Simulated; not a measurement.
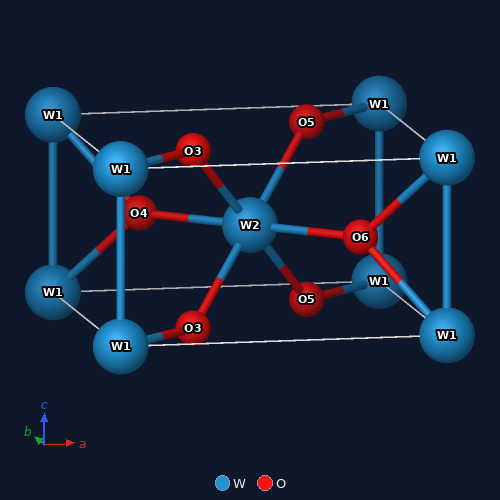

The system is WO₂ (P4_2/mnm, No. 136; 6 atoms in the cell); the picture shows the reference structure. The energy is mapped over a free internal coordinate and the cell. First axis: shift of O3 along [1 1 0] of the conventional cell, Cartesian (0.71 0.71 0), its symmetry partners moved as symmetry demands (measured in the relaxed cell). Second axis: c/a of the conventional cell at fixed volume. Nothing is relaxed (all other coordinates fixed). The scan uses a 9 × 9 grid. Points are written as (first, second). Energies are in meV/atom, from the lowest grid point. The runs have no spin polarisation; a magnetic state may lie lower. These are results of DFT PBE, scalar-relativistic, plane waves, PAW, not measurements. Settings: cutoff 520 eV, k-mesh 8×8×14 in the order of the run's cell vectors, gaussian smearing 0.15 eV, no spin polarisation.

Its coordinates:

```xyz
6
Lattice="4.9976 0.0000 0.0000 0.0000 4.9976 0.0000 0.0000 0.0000 2.6996" Properties=species:S:1:pos:R:3 pbc="T T T"
W     0.0000    0.0000    0.0000
W     2.4988    2.4988    1.3498
O     1.4015    1.4015    0.0000
O     1.0973    3.9003    1.3498
O     3.5961    3.5961    0.0000
O     3.9003    1.0973    1.3498
```

Range: shift of O3 along [1 1 0] of the conventional cell, Cartesian (0.71 0.71 0), its symmetry partners moved as symmetry demands (measured in the relaxed cell) from −0.238 to 0.238 Å; c/a of the conventional cell at fixed volume from 0.470 to 0.610.

### Predict the map.

The lowest grid point is at (0.000 Å, 0.540). It is the only kind of minimum in the scanned range. The highest grid point, (−0.238 Å, 0.610), lies 1041 meV/atom above the lowest. Round the minimum the valley is somewhat tilted: raising the first coordinate shifts the best value of the second coordinate upwards (coupling k₁₂/√(k₁₁k₂₂) about −0.3).

```csv
"second ↓, first →",−0.238,−0.178,−0.119,−0.059,0.000,0.059,0.119,0.178,0.238
0.610,1041,654,389,219,125,98,132,222,363
0.593,903,544,303,152,75,65,118,227,391
0.575,776,446,229,96,36,42,111,240,427
0.558,668,368,172,56,9,30,115,262,472
0.540,584,312,135,33,0,33,131,295,527
0.523,530,283,123,34,11,53,163,343,598
0.505,511,286,141,63,47,96,215,409,685
0.487,532,327,196,126,115,166,291,498,794
0.470,601,415,295,230,219,271,398,614,929
```

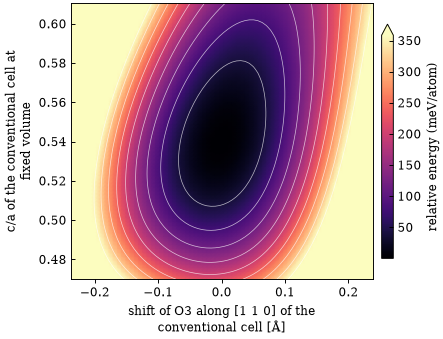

Drawn: a smooth colour map with a few white contour lines, one colour for all values above the top of the scale. Between grid points the surface is interpolated.

Time for the 81 points that were run: 14 min on 4 threads of Arm Neoverse N1, with other jobs on the host.

PAW datasets: the set soft_1.
